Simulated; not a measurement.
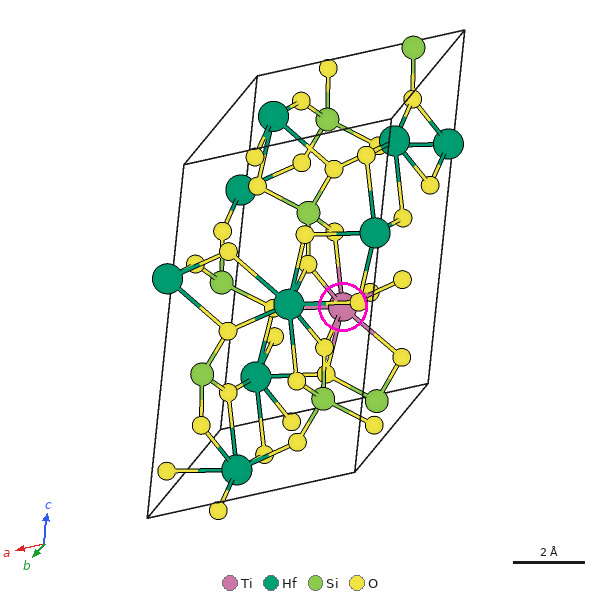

The image is a ball-and-stick drawing of a crystal, viewed from a general direction. One supercell is framed, with atoms on its boundary repeated. The host is HfSiO4, in a cell of 36 sites, and the cell is neutral. A ring marks the defect's site.

**Which defect is modelled here, and what are its neighbours?**

Titanium on a hafnium site (a substitutional impurity). It is bonded to eight O at about 2.1 to 2.2 Å. Some metal-metal contacts may not be counted.

The atoms were relaxed in the host's cell with DFT PBEsol, scalar-relativistic, plane waves, PAW.

The PBEsol relaxation behind this (36 atoms in its input) took 20 s of wall time on 8 threads of Arm Neoverse V2, with a peak memory of 1.6 GiB. The machine was shared, so the time is rough. The program was a development build.
